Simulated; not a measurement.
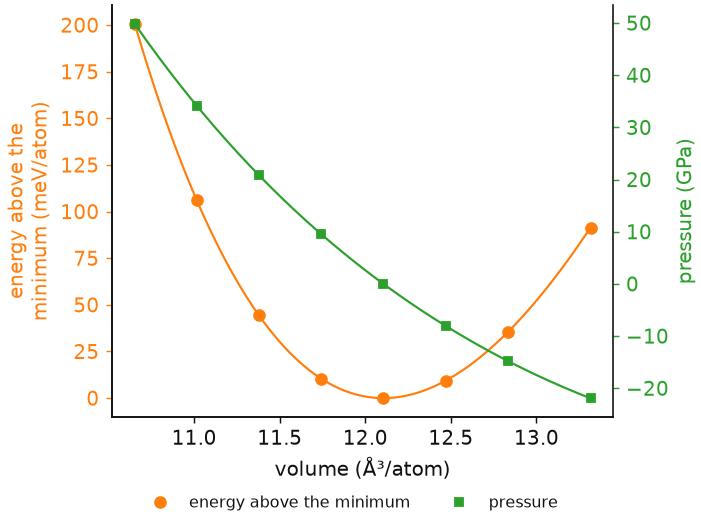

Calculation: third-order Birch-Murnaghan fit to density functional energies at scaled volumes of the given relaxed cell, shape and atoms relaxed at each volume (as far as symmetry leaves them free); energies count from the fitted minimum; plane waves with PAW datasets, Γ-centred k mesh. Level: PBE, no spin polarisation.

- wave cutoff: 420 eV
- k mesh: 12×12×12
- occupations: Gaussian
- smearing width: 0.1 eV

Structure:
```xyz
6
Lattice="-2.1267 2.1267 4.0147 2.1267 -2.1267 4.0147 2.1267 2.1267 -4.0147" Properties=species:S:1:pos:R:3 pbc="T T T"
Mo    0.0000    0.0000    2.0931
Mo    2.1267    0.0000    0.0858
Mo    2.1267    0.0000    3.9289
Mo    0.0000    0.0000    5.9363
N     0.0000    0.0000    0.0000
N     0.0000    2.1267    2.0074
```

Energy above the minimum and pressure against volume for Mo₂N, space group I4_1/amd (No. 141).

A third-order Birch–Murnaghan fit gives V0 = 12.11 Å³/atom, B0 = 290 GPa and B′ = 4.7. The energy above the minimum is 200.6 meV/atom at volume 10.653 Å³/atom and 91.4 meV/atom at 13.316 Å³/atom; the lowest computed point is at volume 12.106 Å³/atom (−0.1 meV/atom), in a single well. The pressure falls from 49.83 GPa at volume 10.653 Å³/atom to −21.93 GPa at 13.316 Å³/atom, and changes sign near 12.11 Å³/atom. The solid is metallic at every point.

One of the inputs:
```
crystal:
  lattice:
    - [-2.122574193, 2.122574193, 4.0351945856]
    - [2.122574193, -2.122574193, 4.0351945856]
    - [2.122574193, 2.122574193, -4.0351945856]
  atoms:
    - { symbol: Mo, position: [0.259293403, 0.259293403, 0.0] }
    - { symbol: Mo, position: [0.009293403, 0.509293403, 0.5] }
    - { symbol: Mo, position: [0.490706597, 0.990706597, 0.5] }
    - { symbol: Mo, position: [0.740706597, 0.740706597, 0.0] }
    - { symbol: "N", position: [0.0, 0.0, 0.0] }
    - { symbol: "N", position: [0.75, 0.25, 0.5] }
basis:
  ecutwfc: 420
kpoints:
  mp_grid: { grid: [12, 12, 12] }
hamiltonian:
  xc: pbe
scf:
  occupations: { method: gaussian, width: 0.1 }
output:
  forces: true
  stress: true
  eigenvalues: true
  write_density: true
  write_potential: true
  elf: true
  volumetric_format: npy
relax:
  adjacent_minimum: "off"
  f_tol: 0.005
  max_steps: 80
  cell: { stress_tol: 0.05 }
```

Launched with:
```bash
dft run input.yaml --threads 1 --pin off --max-ram 2560MiB --backend cpu --events-out ev --progress --plain --runs-dir out
```

Wall time of the runs with 6 atoms in the input, where recorded: PBE fixed-volume relaxation (7 runs), 1.9 to 2.3 min each; PBE cell relaxation, 4.3 min. They ran on one thread of Arm Neoverse V1. This isn't a like-for-like benchmark. The hosts were shared with other jobs. The program was a development build.
